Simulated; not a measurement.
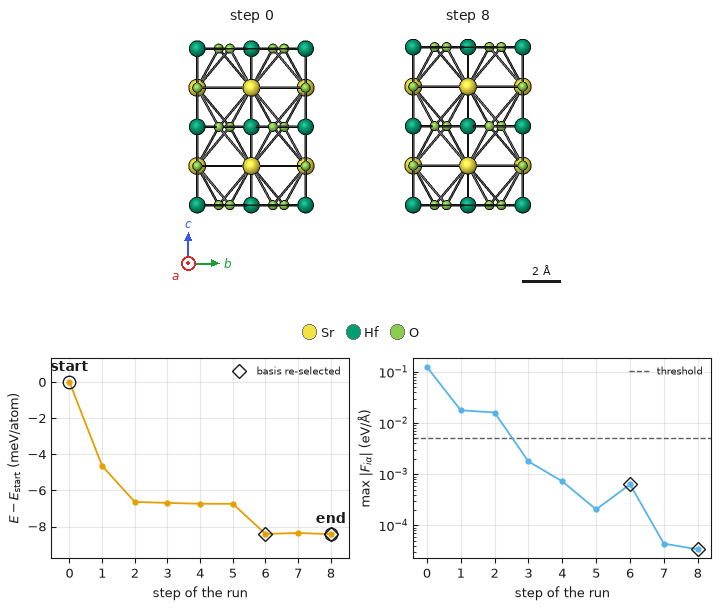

First and last geometry of a relaxation of a crystal of SrHfO3 (set up in I4/mcm), with the history of the run. Style: ball-and-stick. Shown: the conventional cell (2 times the calculation's cell), along the a axis. Lengths and directions refer to the drawn axes.

Method: DFT PBE, scalar-relativistic, plane waves, PAW. Settings: plane-wave cutoff 420 eV; k-point mesh 6 × 6 × 6; occupations gaussian; smearing width 0.02 eV; no spin polarisation; cell and atoms relaxed; force threshold 0.005 eV/Å; at most 80 steps.

**What do the curves and the structures tell?**

It converged. The largest moves relative to the cell, 0.026 Å, are those of O atoms. Hf and Sr stay in place. The volume changes by +3.2 %, with a = b 5.728 → 5.788 Å (+1.1 %), c 8.266 → 8.350 Å (+1.0 %). Some distances before and after: O–Sr 3.200 → 3.253 Å, Hf–Sr 3.532 → 3.568 Å, O–Sr 2.864 → 2.894 Å, Hf–O 2.068 → 2.095 Å. The space group stays I4/mcm (No. 140). After 6 accepted moves (8 points after the start) the energy has fallen by 8.4 meV per atom. The largest force component goes from 0.13 to under 0.0001 eV/Å. The pressure goes from 5.77 to 0.01 GPa. The SCF was repeated twice at an unchanged geometry on a basis and grid sized afresh for the cell, which shifted the energy by 1.7 meV per atom at most.

Time and hardware: the PBE cell relaxation behind this (10 atoms in its input) needed 22 s of wall time on 8 threads of Arm Neoverse V2, with a peak memory of 0.81 GiB. The command was `dft run input.yaml --threads 8 --pin off --max-ram 16384MiB --backend cpu --events-out ev --progress --plain --runs-dir out`. The host was shared, so the time is rough. The program was a development build.
